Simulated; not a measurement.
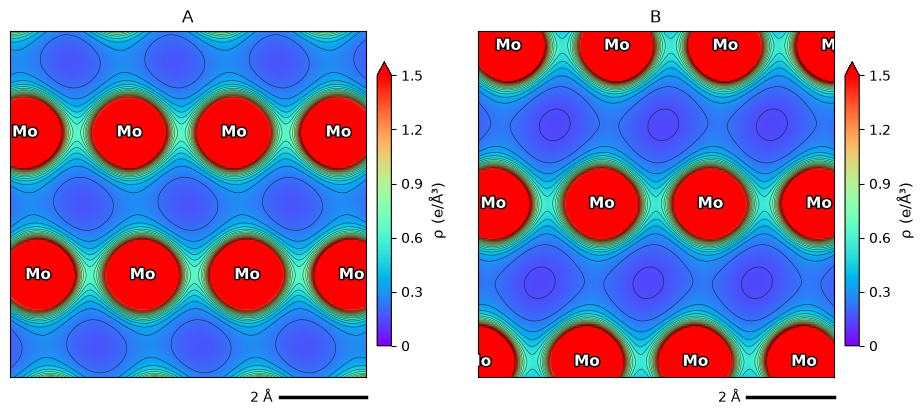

Mo. The valence electron density of two cells that differ in size and shape, on the (11̄0) plane of each (indices in the axes of the calculation cell), at one length scale and on one colour scale; one has 14.1 and the other 15.8 Å³ an atom.

Computed with DFT PBE, scalar-relativistic, plane waves, PAW.

The density is the valence pseudo-density of a PAW calculation; it isn't the true density close to the nuclei.

Q: Which panel shows the smaller cell, and what does the compression change?

A: Panel A is the smaller cell, by 11 % in volume. From the larger cell to the smaller, the shortest Mo–Mo contact goes from 2.51 to 2.42 Å, and the density at its midpoint from 0.55 to 0.64 e/Å³; the pressure goes from 24 to 64 GPa.

Run times: of two timed runs behind this (PBE single point), the shorter needed 10 s of wall time and the longer 11 s, on one thread of AMD EPYC 7R43 (Zen 3). The hosts were shared, so the times are rough. The program was a development build.
